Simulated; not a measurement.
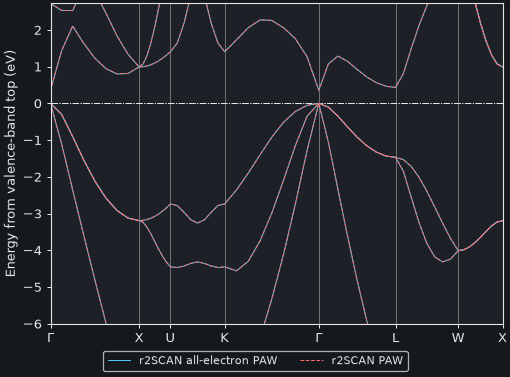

Band structures of Ge, space group Fd-3m, 2 atoms in the cell, by two methods on the same cell. Each is counted from its own valence-band top.

How do the methods compare?

The gap hardly changes: r2SCAN all-electron PAW gives a gap of 0.36 eV along the path and r2SCAN PAW gives a gap of 0.36 eV along the path. Over the top 3 filled bands the two differ by 0.00 eV on average.

Settings. r2SCAN all-electron PAW: DFT, r2SCAN, all-electron PAW with datasets made for the crystal, scalar-relativistic, no spin polarisation, 11×11×11 k mesh, 300 eV cutoff, Fermi-Dirac smearing of 0.05 eV. r2SCAN PAW: DFT, r2SCAN, PAW with the program's default frozen-core files, scalar-relativistic, no spin polarisation, 11×11×11 k mesh, 500 eV cutoff, Fermi-Dirac smearing of 0.05 eV.

Timing: of two timed runs behind this (inputs of 2 atoms), the shorter took 21 s of wall time and the longer 36 s, on one thread (processor not recorded). The program was a development build.
